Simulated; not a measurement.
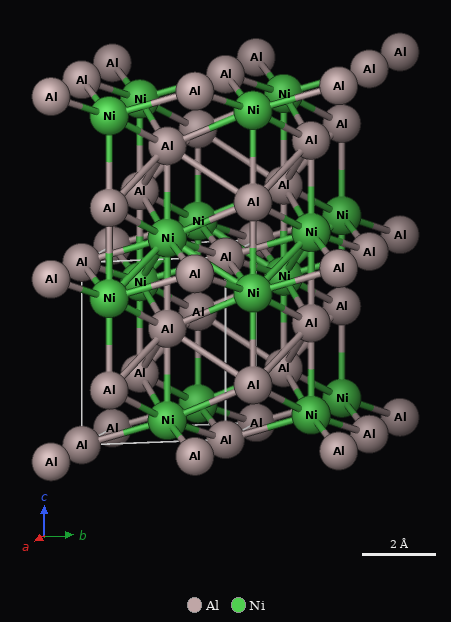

The structure as given in the input (ball-and-stick view of the cell of the calculation, repeated 2 × 2 × 2, seen slightly off an axis).

# Geometry relaxation, with input and output: Al$_{3}$Ni$_{2}$

- system: Al$_{3}$Ni$_{2}$ (P-3m1, 5 atoms in the cell)
- method: DFT PBE, scalar-relativistic, plane waves, PAW, no spin polarisation

The structure derives from a Materials Project entry. It belongs to a series of runs on one base structure; here: equal strain along all axes, cell held, atoms relaxed: +3.0 %.

Input:
```yaml
crystal:
  lattice:
    - [4.1640243622, 0.0, 0.0]
    - [-2.0820121811, 3.6061508797, 0.0]
    - [0.0, 0.0, 5.0525268951]
  atoms:
    - { symbol: Al, position: [0.0, 0.0, 0.0] }
    - { symbol: Al, position: [0.3333333333, 0.6666666667, 0.6488191897] }
    - { symbol: Al, position: [0.6666666667, 0.3333333333, 0.3511808103] }
    - { symbol: Ni, position: [0.3333333333, 0.6666666667, 0.1457900114] }
    - { symbol: Ni, position: [0.6666666667, 0.3333333333, 0.8542099886] }
basis:
  ecutwfc: 420
kpoints:
  mp_grid: { grid: [12, 12, 8] }
hamiltonian:
  xc: pbe
scf:
  occupations: { method: gaussian, width: 0.1 }
output:
  forces: true
  stress: true
  eigenvalues: true
  write_density: true
  write_potential: true
  elf: true
  volumetric_format: npy
relax:
  adjacent_minimum: "off"
  f_tol: 0.008
  max_steps: 40
```

Command:
```bash
dft run input.yaml --threads 1 --pin off --max-ram 2560MiB --backend cpu --events-out ev --progress --plain --runs-dir out
```

The program's output:
```
Warning: output.stress: scf.convergence.dr2_threshold = 6.4e-8 eV (the default of a walk held to its f_tol) is looser than the 5e-10 eV advised for a printed stress (1e-10 eV for each atom of the cell: 5). What an SCF threshold leaves in a stress goes as its square root, and in the free energy as the threshold itself, and one threshold admits the most on a small cell: of the crystals measured, under no hybrid functional and no lock of the moments, on runs that ended without the residual-converged pass, on stresses that held no estimate of that error, the worst erred by over 100 MPa in a component at 1e-7 eV an atom and by under 5 at 1e-10. Every solve of this run answers to scf.convergence.dr2_threshold, and the tensor of one is reported: a single SCF on the reported geometry and on this run's grids (its basis.xc_grid and basis.ecutrho_ratio typed), with scf.convergence.dr2_threshold at 5e-10 eV or tighter, prints it and tightens no other solve. Else set scf.convergence.dr2_threshold to 5e-10 eV or tighter. The threshold is an SCF's pass mark: one that does not reach it within its budget of iterations ends unconverged, or closes short of it on a stop that the run arms, and scf.convergence.dr2_threshold's page says what that costs each kind of run
Engine: dft, x86_64-unknown-linux-gnu
Pseudopotentials: kind: paw
Pseudopotential: Al, paw, valence charge 3, recommended cutoff 420 eV (normal), Al.paw
Pseudopotential: Ni, paw, valence charge 18, recommended cutoff 420 eV (normal), Ni.paw
Functional definition: PBE
  parameter kappa = 0.804
  parameter beta = 0.06672455060314922
  exchange = pbe_x(kappa = kappa, mu = beta*pi^2/3)
  correlation = pbe_c(beta = beta)
Crystal: 5 atoms, lattice volume = 75.869 Å³
Basis set: ecut = 420 eV, 1463 PW (Γ), exchange–correlation on 60×60×72 points (8 copies of the dense FFT grid, shifted against one another)
Bands: 28, of which v1, the nominal top of the filled ones, is band 23 counted from 1 (22 counted from 0)
Symmetry: 12 space group operations
Space group: P-3m1 (ITA 164), of the structure as read, at distance tolerance 4.2e-5 Å
k-points: 131 of 1152
Non-local potential: Al, projectors of the file, l = 0: 2, l = 1: 2, l = 2: 1
Non-local potential: Ni, projectors of the file, l = 0: 3, l = 1: 2, l = 2: 3, l = 3: 1
PAW form: soft (Blöchl's): semilocal exchange-correlation on the pseudo side does not see the compensation charge
PAW one-centre angular grid: Al, 110 points (default); XC on 64 Gauss nodes
PAW one-centre angular grid: Ni, 590 points (default); XC on 64 Gauss nodes
Initial density: superposition of atomic densities (neutral atoms: chi_scale 0, normalization atom), corrected by the library's trained network
Initial wavefunctions: pseudopotential atomic-orbital guess
Functional: x = pbe(κ = 0.804, μ = 0.2195149727645171), c = pbe(β = 0.06672455060314922)
SCF iter   1: F=—  HF=-13294.808394 eV  |F-HF|=—  |Δ(HF+E_count)|=         —  Δρ=3.73e-3  dr2=6.96e-3  ethr=1.77e-3  ⟨swp⟩=6.1  Hψ=16403  notcnv=0
preconditioner: auto → Kerker (q_TF=auto, 2.501 Å⁻¹)  [metal: Δε(μ)=0.007 eV  Ē_g=6.055 eV  σ=0.100 eV  W_gap=0.04  n_scr=22 (ndim 8)  ℏωp=23.0 eV  f_vac=0.001  D(μ)=1.50/eV (n_scr^D=8)]
SCF iter   2: F=—  HF=-13294.807975 eV  |F-HF|=—  |Δ(HF+E_count)|=   4.19e-4  Δρ=9.93e-4  dr2=4.82e-4  ethr=1.55e-5  ⟨swp⟩=2.0  Hψ=6274  notcnv=0
SCF iter   3: F=—  HF=-13294.807992 eV  |F-HF|=—  |Δ(HF+E_count)|=   1.69e-5  Δρ=5.23e-4  dr2=1.87e-4  ethr=1.07e-6  ⟨swp⟩=2.4  Hψ=5508  notcnv=0
SCF iter   4: F=—  HF=-13294.807988 eV  |F-HF|=—  |Δ(HF+E_count)|=   3.98e-6  Δρ=8.36e-5  dr2=7.76e-6  ethr=4.16e-7  ⟨swp⟩=2.4  Hψ=5322  notcnv=0
iter 5 did not close the SCF: its close was put off for the readings that it lacked (scf_convergence_deferred on its scf_iter line)
SCF iter   5: F=-13294.807985 eV  HF=-13294.807986 eV  |F-HF|=1.24e-6  |Δ(HF+E_count)|=   1.82e-6  Δρ=4.50e-5  dr2=1.49e-6  ethr=1.73e-8  ⟨swp⟩=2.1  Hψ=5330  notcnv=0
SCF iter   6: F=-13294.807986 eV  HF=-13294.807986 eV  |F-HF|=1.64e-8  |Δ(HF+E_count)|=   1.39e-7  Δρ=8.78e-6  dr2=7.51e-8  ethr=3.32e-9  ⟨swp⟩=9.6  Hψ=27830  notcnv=0
SCF 1 converged in 6 iterations: F = -13294.807986 eV  dr2 = 7.51e-8
  greatest PAW one-centre occupation: 1.000 electrons in one spin orbital (limit 2), on the Ni atom at site 4 (counted from 0), in its partial waves of l = 1
relax step   1: F+E_penalty+E_count = -13294.80798628 eV  Δ(F+E_penalty+E_count) = +0.000e0 eV  max|allowed force component| = 3.748e-2 eV/Å  Δτ_max = 0.0000 Å  (6 SCF iters, dr2 threshold 1.60e-6 eV, accepted)
Initial density: handed on by an earlier stage of this run
Initial wavefunctions: those handed on with the density
iter 1 solved again at ethr=1.12e-7 eV; its pass at ethr=3.10e-3 eV (dr2=5.06e-5 eV) is discarded
SCF iter   1: F=—  HF=-13294.808156 eV  |F-HF|=—  |Δ(HF+E_count)|=         —  Δρ=1.58e-4  dr2=5.01e-5  ethr=1.12e-7  ⟨swp⟩=1.1  Hψ=10515  notcnv=0
preconditioner: auto → Kerker (q_TF=auto, 2.501 Å⁻¹)  [metal: Δε(μ)=0.017 eV  Ē_g=6.049 eV  σ=0.100 eV  W_gap=0.09  n_scr=22 (ndim 8)  ℏωp=23.0 eV  f_vac=0.001  D(μ)=1.49/eV (n_scr^D=8)]
SCF iter   2: F=—  HF=-13294.808132 eV  |F-HF|=—  |Δ(HF+E_count)|=   2.41e-5  Δρ=8.99e-5  dr2=2.06e-5  ethr=1.11e-7  ⟨swp⟩=1.0  Hψ=3522  notcnv=0
SCF iter   3: F=—  HF=-13294.808127 eV  |F-HF|=—  |Δ(HF+E_count)|=   5.08e-6  Δρ=2.32e-5  dr2=4.89e-7  ethr=4.57e-8  ⟨swp⟩=2.0  Hψ=5204  notcnv=0
iter 4 did not close the SCF: its close was put off for the readings that it lacked (scf_convergence_deferred on its scf_iter line)
SCF iter   4: F=-13294.808126 eV  HF=-13294.808127 eV  |F-HF|=5.52e-8  |Δ(HF+E_count)|=   8.30e-8  Δρ=1.03e-5  dr2=6.74e-8  ethr=1.09e-9  ⟨swp⟩=2.5  Hψ=5193  notcnv=0
iter 5 did not close the SCF: its close was put off for the readings that it lacked (scf_convergence_deferred on its scf_iter line)
SCF iter   5: F=-13294.808126 eV  HF=-13294.808126 eV  |F-HF|=5.22e-9  |Δ(HF+E_count)|=   1.77e-8  Δρ=2.12e-6  dr2=6.68e-9  ethr=1.50e-10  ⟨swp⟩=2.1  Hψ=5120  notcnv=0
SCF iter   6: F=-13294.808126 eV  HF=-13294.808126 eV  |F-HF|=2.60e-10  |Δ(HF+E_count)|=   1.46e-9  Δρ=6.48e-7  dr2=5.32e-10  ethr=1.48e-11  ⟨swp⟩=8.1  Hψ=21745  notcnv=0
SCF 2 converged in 6 iterations: F = -13294.808126 eV  dr2 = 5.32e-10
relax step   2: F+E_penalty+E_count = -13294.80812649 eV  Δ(F+E_penalty+E_count) = -1.402e-4 eV  max|allowed force component| = 1.828e-2 eV/Å  Δτ_max = 0.0021 Å  (6 SCF iters, accepted)
SCF iter   1: F=—  HF=-13294.808228 eV  |F-HF|=—  |Δ(HF+E_count)|=         —  Δρ=2.18e-4  dr2=1.03e-4  ethr=1.15e-6  ⟨swp⟩=2.0  Hψ=7880  notcnv=0  defer=37
preconditioner: auto → Kerker (q_TF=auto, 2.501 Å⁻¹)  [metal: Δε(μ)=0.019 eV  Ē_g=6.050 eV  σ=0.100 eV  W_gap=0.11  n_scr=22 (ndim 8)  ℏωp=23.0 eV  f_vac=0.001  D(μ)=1.48/eV (n_scr^D=8)]
SCF iter   2: F=—  HF=-13294.808210 eV  |F-HF|=—  |Δ(HF+E_count)|=   1.80e-5  Δρ=1.27e-4  dr2=4.26e-5  ethr=2.28e-7  ⟨swp⟩=1.0  Hψ=4716  notcnv=0  defer=36
SCF iter   3: F=—  HF=-13294.808181 eV  |F-HF|=—  |Δ(HF+E_count)|=   2.91e-5  Δρ=3.15e-5  dr2=8.37e-7  ethr=9.47e-8  ⟨swp⟩=2.0  Hψ=5220  notcnv=0  defer=36
SCF iter   4: F=—  HF=-13294.808181 eV  |F-HF|=—  |Δ(HF+E_count)|=   2.03e-7  Δρ=1.67e-5  dr2=1.53e-7  ethr=1.86e-9  ⟨swp⟩=2.4  Hψ=5949  notcnv=0  defer=36
iter 5 did not close the SCF: its close was put off for the readings that it lacked (scf_convergence_deferred on its scf_iter line)
SCF iter   5: F=-13294.808181 eV  HF=-13294.808181 eV  |F-HF|=1.08e-8  |Δ(HF+E_count)|=   3.12e-8  Δρ=4.49e-6  dr2=1.81e-8  ethr=3.40e-10  ⟨swp⟩=2.1  Hψ=5054  notcnv=0  defer=36
SCF iter   6: F=-13294.808181 eV  HF=-13294.808181 eV  |F-HF|=4.91e-10  |Δ(HF+E_count)|=   2.07e-9  Δρ=1.34e-6  dr2=2.46e-9  ethr=4.03e-11  ⟨swp⟩=8.5  Hψ=23335  notcnv=0
SCF 3 converged in 6 iterations: F = -13294.808181 eV  dr2 = 2.46e-9
relax step   3: F+E_penalty+E_count = -13294.80818104 eV  Δ(F+E_penalty+E_count) = -5.455e-5 eV  max|allowed force component| = 4.931e-4 eV/Å  Δτ_max = 0.0017 Å  (6 SCF iters, accepted)
```

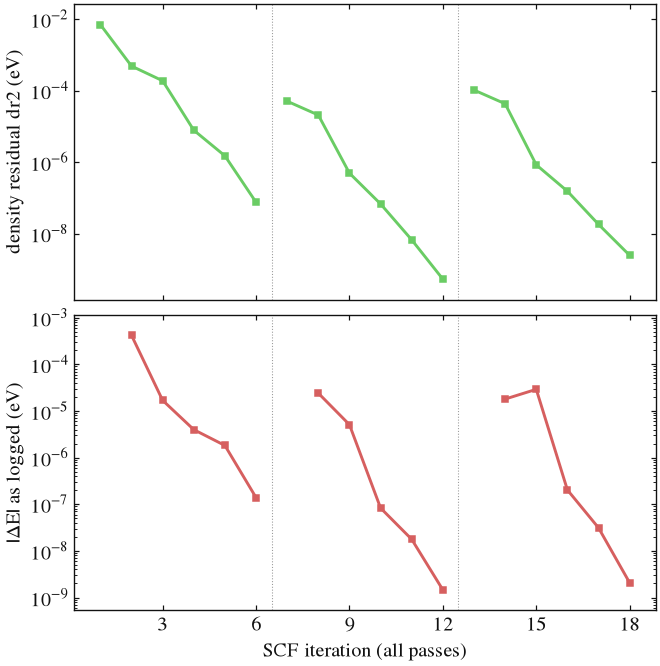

Convergence of the self-consistent field: density residual dr2 and size of the energy change against the SCF iteration. The dotted lines part the SCF passes of the relaxation: geometry steps, rejected trials and re-solves on a re-selected basis. The passes take 6, 6 and 6 iterations.

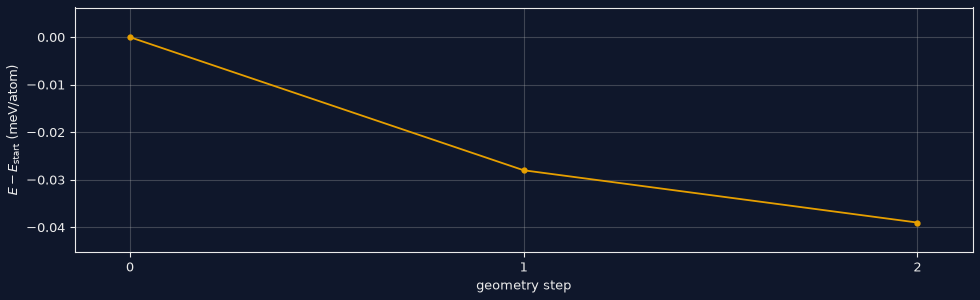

Progress of the relaxation, step by step (the first geometry is step 0 here and step 1 in the log). No atom moves by more than 0.005 Å. The cell stays as it was. Among the contacts that change: Al2–Ni4 2.542 → 2.547 Å. The space group stays P-3m1 (No. 164). Over 2 geometry steps the energy falls by next to nothing (0.0 meV per atom). Largest force component: 0.037 eV/Å at the start, 0.00049 eV/Å at the end. (Atoms are counted from 1 in the order of the input.)

```
SCF converged after 6 iterations
Free energy (F): -13294.808181 eV
Harris-Foulkes:  -13294.808181 eV  (|F-HF|=4.91e-10)
Internal energy: -13294.800773 eV  (E = F + TS)
E sigma→0 (E₀):  -13294.804477 eV
Entropy (-TS):   -0.007408 eV (-1.482 meV/atom)
Fermi energy:    9.797099 eV
--- Per-component energies (eV) ---
  E_band       = -818.046607
  E_kinetic    = 634.733000
  E_local      = -10524.710507  (includes V_loc(G=0)·N_el)
  E_nonlocal   = 1301.119660
  E_hartree    = 4571.891776
  E_xc         = -288.475953
  E_vxc        = -305.176555  (∫ρ·V_xc dr)
  E_paw        = -4664.467293  (= ΣΔE_a)
  E_vpaw       = -1067.796479  (= ΣTr[D̂ρ^β])
  E_aug_tail   = 0.001057  (compensation charges beyond the density's cutoff)
  E_ewald      = -4324.892513
  E_smearing   = -0.007408  (= −TS)
  E_closure    = -0.000000  (closes the sum)
  Σ components = -13294.808181   (vs F -13294.808181, Δ=0.00e0)
--- Forces (eV/Å), atoms counted from 1 ---
  atom   1  Al     0.00000000     0.00000000     0.00000000
  atom   2  Al     0.00000000     0.00000000    -0.00029798
  atom   3  Al     0.00000000    -0.00000000     0.00029798
  atom   4  Ni    -0.00000000    -0.00000000    -0.00049311
  atom   5  Ni     0.00000000     0.00000000     0.00049311
  max |Σ_I F_I| component: 3.24e-17 eV/Å
--- Stress (GPa, compression-positive) ---
       -9.453597       0.000000      -0.000000
       -0.000000      -9.453597      -0.000000
       -0.000000      -0.000000     -10.043146
  P = ⅓ Tr σ = -9.6501 GPa (-96.501 kbar)
--- Band table (eV; the first three rows and the last of 131) ---
  k-point 0: bands = ["-93.3603", "-93.3574", "-53.7880", "-53.7789", "-53.7523", "-53.7523", "-53.7390", "-53.7390", "-0.0569", "4.9867", "5.2816", "6.6747", "6.6747", "7.2398", "7.2398", "7.9678", "7.9678", "8.2886", "8.3694", "8.3694", "8.6775", "10.9794", "10.9794", "12.6904", "12.6904", "13.5406", "13.6511", "16.0619"]
  k-point 1: bands = ["-93.3603", "-93.3574", "-53.7880", "-53.7789", "-53.7523", "-53.7523", "-53.7390", "-53.7390", "0.0310", "4.1592", "5.9108", "6.6620", "6.6620", "7.2272", "7.2272", "7.9939", "7.9939", "8.1471", "8.3740", "8.3740", "9.1956", "11.0770", "11.0770", "12.7320", "12.7320", "13.4788", "13.7417", "15.4233"]
  k-point 2: bands = ["-93.3603", "-93.3574", "-53.7880", "-53.7790", "-53.7523", "-53.7523", "-53.7390", "-53.7390", "0.2900", "3.1871", "6.3676", "6.6326", "6.6326", "7.1972", "7.1972", "8.0575", "8.0669", "8.0669", "8.3722", "8.3722", "10.3148", "11.3657", "11.3657", "12.8438", "12.8438", "13.3858", "13.9291", "14.4687"]
  k-point 130: bands = ["-93.3589", "-93.3589", "-53.7849", "-53.7849", "-53.7543", "-53.7444", "-53.7444", "-53.7372", "4.3117", "4.5082", "4.5082", "5.0097", "5.0097", "5.9300", "7.4612", "7.4612", "7.5853", "8.1146", "8.2206", "8.2206", "8.3658", "8.6000", "8.6000", "9.7054", "15.2649", "16.0196", "16.0196", "17.1873"]
--- Relaxed structure (3 steps of the walk, 3 accepted, 0 SCFs on fresh bases) ---
  F+E_penalty+E_count = -13294.80818104 eV   max|allowed force component| = 4.931e-4 eV/Å
  atoms:
    - { symbol: Al, position: [1.2225576314297878e-35, 3.0597648317822014e-36, 8.58344503647849e-21] }
    - { symbol: Al, position: [0.33333333333333326, 0.6666666666666665, 0.6495067842132106] }
    - { symbol: Al, position: [0.6666666666666665, 0.33333333333333326, 0.3504932157867892] }
    - { symbol: Ni, position: [0.33333333333333326, 0.6666666666666665, 0.14533345603595288] }
    - { symbol: Ni, position: [0.6666666666666665, 0.33333333333333326, 0.854666543964047] }
```

Trajectory as extended XYZ (Å, eV, eV/Å), 3 frames, from step=1 to step=3:
```
5
Lattice="4.1640 0.0000 0.0000 -2.0820 3.6062 0.0000 0.0000 0.0000 5.0525" Properties=species:S:1:pos:R:3:forces:R:3 step=1 energy=-13294.80799
Al    0.0000    0.0000    0.0000    0.0000   0.0000   0.0000
Al    0.0000    2.4041    3.2782    0.0000   0.0000   0.0375
Al    2.0820    1.2021    1.7744    0.0000   0.0000  -0.0375
Ni    0.0000    2.4041    0.7366    0.0000   0.0000  -0.0277
Ni    2.0820    1.2021    4.3159    0.0000   0.0000   0.0277
5
Lattice="4.1640 0.0000 0.0000 -2.0820 3.6062 0.0000 0.0000 0.0000 5.0525" Properties=species:S:1:pos:R:3:forces:R:3 step=2 energy=-13294.80813
Al    0.0000    0.0000    0.0000    0.0000   0.0000   0.0000
Al    0.0000    2.4041    3.2803    0.0000   0.0000   0.0165
Al    2.0820    1.2021    1.7723    0.0000   0.0000  -0.0165
Ni    0.0000    2.4041    0.7360    0.0000   0.0000  -0.0183
Ni    2.0820    1.2021    4.3165    0.0000   0.0000   0.0183
5
Lattice="4.1640 0.0000 0.0000 -2.0820 3.6062 0.0000 0.0000 0.0000 5.0525" Properties=species:S:1:pos:R:3:forces:R:3 step=3 energy=-13294.80818
Al    0.0000    0.0000    0.0000    0.0000   0.0000   0.0000
Al    0.0000    2.4041    3.2816    0.0000   0.0000  -0.0003
Al    2.0820    1.2021    1.7709    0.0000   0.0000   0.0003
Ni    0.0000    2.4041    0.7343    0.0000   0.0000  -0.0005
Ni    2.0820    1.2021    4.3182    0.0000   0.0000   0.0005
```

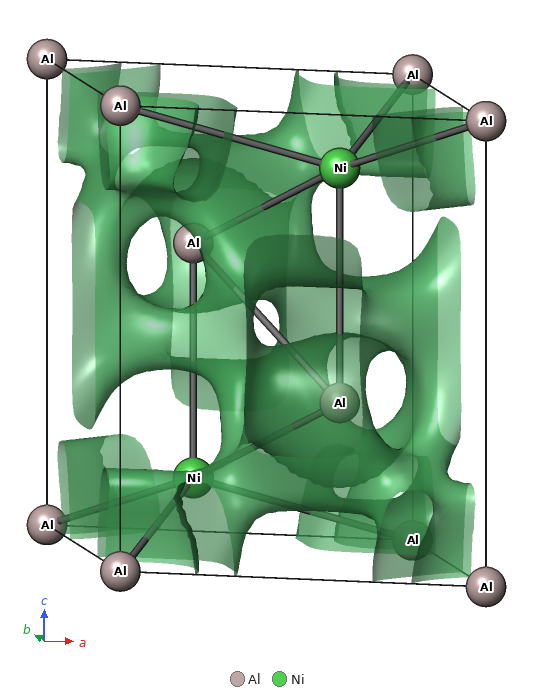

Isosurface of the electron localisation function at 0.5 (green), seen slightly off an axis. Core shells and regions of very low density are left out. Sticks mark near contacts. The outline is the cell set on symmetry axes. Along the contacts the grid gives the following. Ni–Ni (2.82 Å): the ELF is about 0.30 at the midpoint; no localised pair between them. In a PAW calculation such maps are meaningful between the atoms, not at the nuclei.

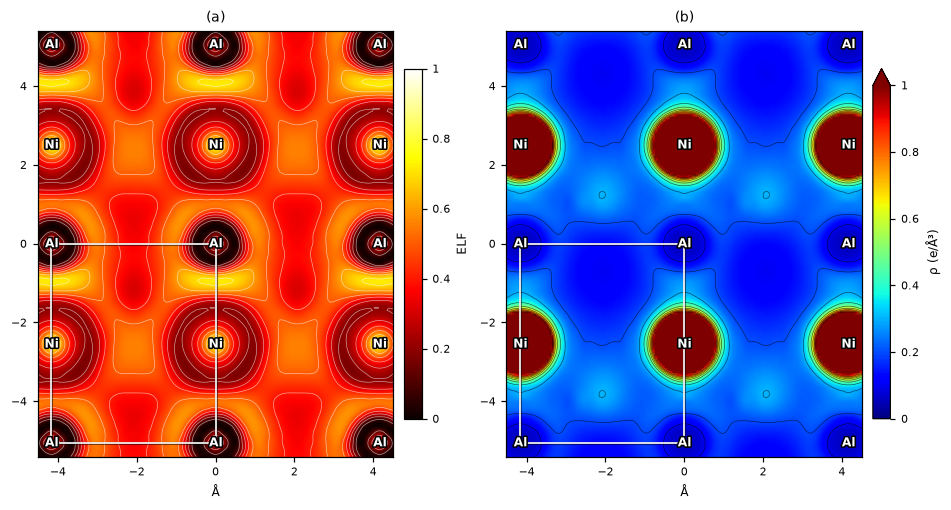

(a) ELF; (b) valence charge density (pseudo) on the (010) plane of the conventional cell. The plane passes through Al and Ni nuclei. Al–Ni (2.55 Å): ρ at the midpoint is about 0.31 e/Å³; the ELF is about 0.50 at the midpoint, which marks nearly free electrons, as in a simple metal. Away from the nuclei the density in this plane falls to 0.1 e/Å³ at its lowest. The strong features right at Ni lie inside the PAW spheres (semicore, d or f shells) and say nothing about bonding.

Key numbers:

| quantity | value |
| --- | --- |
| outcome | converged |
| space group (tolerance 0.01 Å) | P-3m1 (164) |
| electrons treated | 45 |
| free energy | −13294.8082 eV |
| Fermi energy | 9.797 eV |
| gap on the k-point mesh | none (metallic) |
| pressure | −9.65 GPa |
| final volume | 75.87 Å³ |
| largest force (length of the vector) at the end | under 0.001 eV/Å |
| final cell | a = 4.164 Å, b = 4.164 Å, c = 5.053 Å, α = 90.00°, β = 90.00°, γ = 120.00° |
| hardware | 1 thread of Intel Xeon (Granite Rapids), 64 GiB of memory available, shared host |
| wall time | 26 s |
| peak memory | 0.53 GiB |

Remarks:

Warnings of the run: the SCF threshold is looser than advised for the printed stress. The run has no spin polarisation, so a magnetic state may lie lower. The cell is under a tension of 9.7 GPa at this level, so it is not at its volume of zero pressure.
